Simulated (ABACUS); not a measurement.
## A series of single points on Li

System: Li (3 atoms in the cell).
Method: Kohn-Sham DFT of a periodic cell, PBE, PseudoDojo NC SR 0.4.1 PBE standard, no spin polarisation (ABACUS 3.10.1).

The 7 runs differ only in the geometry, by an even scaling of the cell at fixed fractional positions. The structure derives from an entry of the Crystallography Open Database.

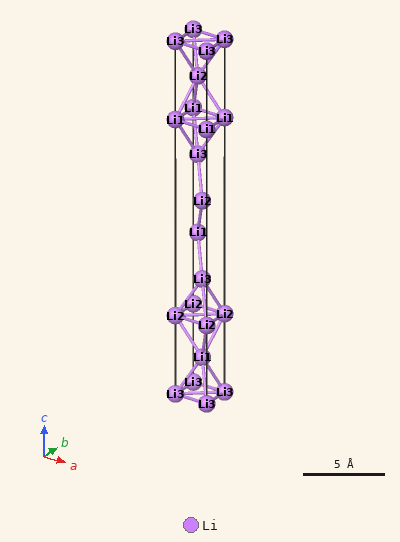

Figure 1. The structure of run 4 (ball-and-stick view of the cell 3 times as large as that of the calculation, set on its symmetry axes, seen slightly off an axis; atoms are numbered from 1 in the order of the input).

**Input file of run 4**
```
INPUT_PARAMETERS
suffix              Li
calculation         scf
basis_type          pw
pseudo_dir          ./
symmetry            1
dft_functional      pbe
ecutwfc             74
pseudo_rcut         10
nspin               1
nbands              9
ks_solver           dav
smearing_method     fd
smearing_sigma      0.00367493
scf_thr             1e-08
scf_nmax            100
mixing_type         broyden
mixing_beta         0.7
cal_force           1
cal_stress          1
kpar                4
```

**File STRU of run 4**
```
ATOMIC_SPECIES
Li 6.9400 Li.upf

LATTICE_CONSTANT
1.8897261246

LATTICE_VECTORS
1.5505000000 0.8951815924 7.5883000000
-1.5505000000 0.8951815924 7.5883000000
0.0000000000 -1.7903631848 7.5883000000

ATOMIC_POSITIONS
Direct

Li
0.0
3
0.7780000000 0.7780000000 0.7780000000 1 1 1
0.2220000000 0.2220000000 0.2220000000 1 1 1
0.0000000000 0.0000000000 0.0000000000 1 1 1
```

**File KPT of run 4**
```
K_POINTS
0
Gamma
10 10 10 0 0 0
```

Command:
```bash
OMP_NUM_THREADS=1 mpirun -np 4 abacus > log
```

Run 5 differs from it as follows:
```diff
-1.5505000000 0.8951815924 7.5883000000
--1.5505000000 0.8951815924 7.5883000000
-0.0000000000 -1.7903631848 7.5883000000
+1.5607685112 0.9011101201 7.6385551070
+-1.5607685112 0.9011101201 7.6385551070
+0.0000000000 -1.8022202402 7.6385551070
```

**Results, with one run withheld**

| run | volume per atom (Å³) | free energy per atom, from the lowest run given (meV) | pressure (GPa) |
| --- | --- | --- | --- |
| 1 | 19.801 | 0.46 | 0.30 |
| 2 | 20.222 | 0.00 | 0.00 |
| 3 | 20.644 | 0.30 | −0.28 |
| 4 | 21.065 | 1.30 | −0.53 |
| 5 | 21.486 | ? | ? |
| 6 | 21.907 | 5.15 | −0.97 |
| 7 | 22.329 | 7.90 | −1.17 |

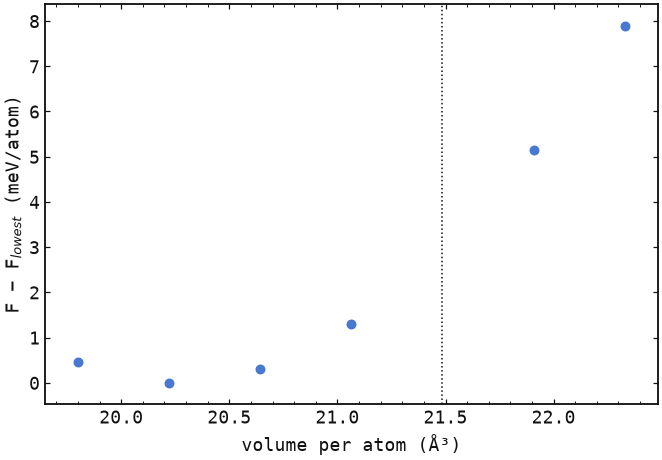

Figure 2. Free energy per atom of the runs given; the dotted line marks run 5.

Fit the runs given and predict run 5.

A cubic polynomial in V^(−2/3) (the Birch–Murnaghan form), fitted to the 6 runs given, misses them by under 0.01 meV per atom. With x = V^(−2/3) − 0.13153 Å⁻², it reads F = 0.99889 − 665.3 x + 1.1098e+05 x² − 2.3686e+05 x³ (meV per atom). At run 5 it gives 2.93 meV per atom, and the run itself gives 2.93. The slope of the fit gives a pressure −dF/dV of −0.74 GPa there, and the run prints −0.76 GPa. The fit has its minimum at 20.260 Å³ per atom, where V d²F/dV² gives 13.9 GPa. Cell shape and fractional positions are held, so this is the stiffness under even scaling; the relaxed bulk modulus wasn't computed.

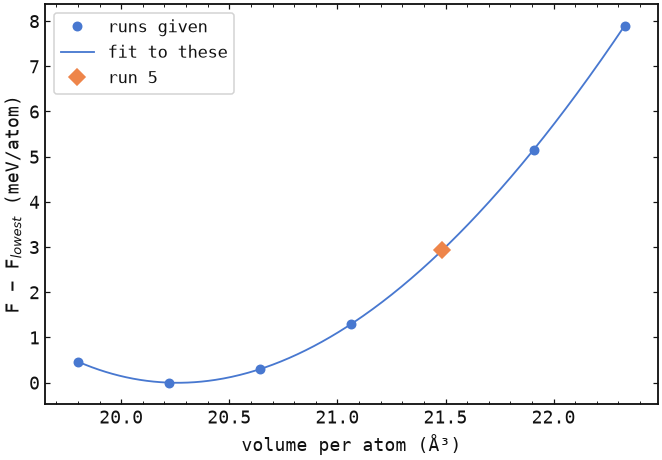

Figure 3. The fit and the withheld run.

**Some lines of the output (run 5)**
```
[...]
                          Volume (Bohr^3) = 434.986
                             Volume (A^3) = 64.4582
 E_Fermi        0.0553161286         0.7526145401
 E_Fermi        0.0542173796         0.7376652929
 E_Fermi        0.0536295817         0.7296678922
 E_Fermi        0.0535973596         0.7292294886
 E_KS(sigma->0) -43.2249609887       -588.1057652746
 E_Fermi        0.0535712876         0.7288747612
 final etot is -588.1118963 eV
 EFERMI = 0.72887476123 eV
 TOTAL-PRESSURE: -7.629539 KBAR
 !FINAL_ETOT_IS -588.1118962994854655 eV
```

Time and hardware: 7 timed runs behind this (PBE equation of state; inputs of 3 atoms) took 59 s to 3.2 min of wall time each (median 1.7 min), on 4 MPI ranks of AMD EPYC 7R13 (Zen 3). The hosts were shared, so the times are rough.
